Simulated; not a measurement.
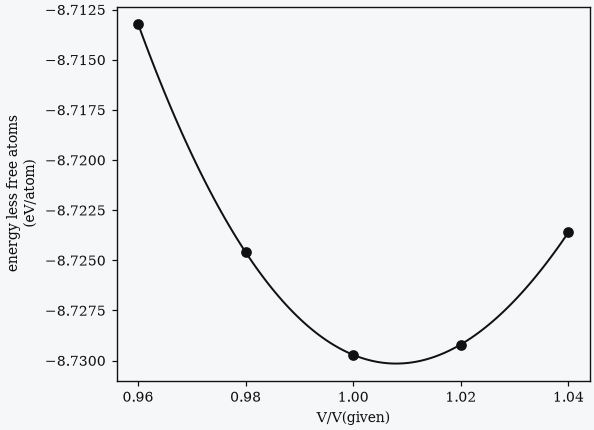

The figure shows the energy less free atoms against V/V(given).

Method: periodic Kohn-Sham DFT of a crystal at fixed atoms, scaled to the stated factor times the given cell; pressure positive in compression, energy less spherical unpolarised free atoms. Level: PBE.

> For which of these solids was it computed?
A. NaI, F-43m (No. 216), 45.9 Å³/atom
B. KF, Fm-3m (No. 225), 19.9 Å³/atom
C. BN, F-43m (No. 216), 5.9 Å³/atom

C, BN: energy less free atoms from −8.7297 eV/atom to −8.7132 eV/atom, V0 5.952 Å³/atom, B0 369 GPa. The others give: KF, energy less free atoms from −4.1414 eV/atom to −4.1363 eV/atom, V0 19.91 Å³/atom, B0 29.1 GPa; NaI, energy less free atoms from −2.6378 eV/atom to −2.6350 eV/atom, V0 46 Å³/atom, B0 10.9 GPa.

For NaI, limits of the calculation: no spin-orbit coupling on heavy atoms.

Run times: 15 timed runs behind this (inputs of 2 atoms) took 8.2 to 21 s of wall time each (median 11 s), on one thread of Intel Xeon Platinum 8259CL (Skylake/Cascade Lake), where recorded. Some hosts were shared, so the times are rough. The program was a development build.
